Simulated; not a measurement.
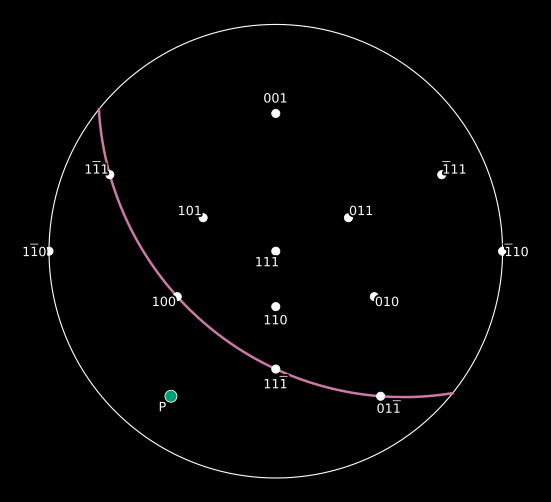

For NbRh, the geometry relaxed at fixed volume with DFT r2SCAN, scalar-relativistic, plane waves, PAW: stereographic projection of plane normals (upper hemisphere) centred on (1 1 1). The drawing is computed from the coordinates (standard cell, symmetry found to 0.002 Å).

a = 2.785 Å, b = 2.785 Å, c = 3.789 Å, α = 90.00°, β = 90.00°, γ = 90.00°.

Index the pole marked P.

Answer. P is (1 0 −1), 76.6° from the centre.

Which zone does the coloured great circle trace?

Answer. The zone [0 1 1]: its poles satisfy k + l = 0.

What is the angle between the normals of (1 0 0) and (1 0 1), and what are their d_hkl = 1/|g|?

Answer. 36.3°; d = 2.785 Å and 2.244 Å.

Cost: a run of the r2SCAN fixed-volume relaxation behind this (2 atoms in its input) took 75 s of wall time on one thread of Intel Xeon Platinum 8259CL (Skylake/Cascade Lake). The host was shared, so the time is rough. The program was a development build.
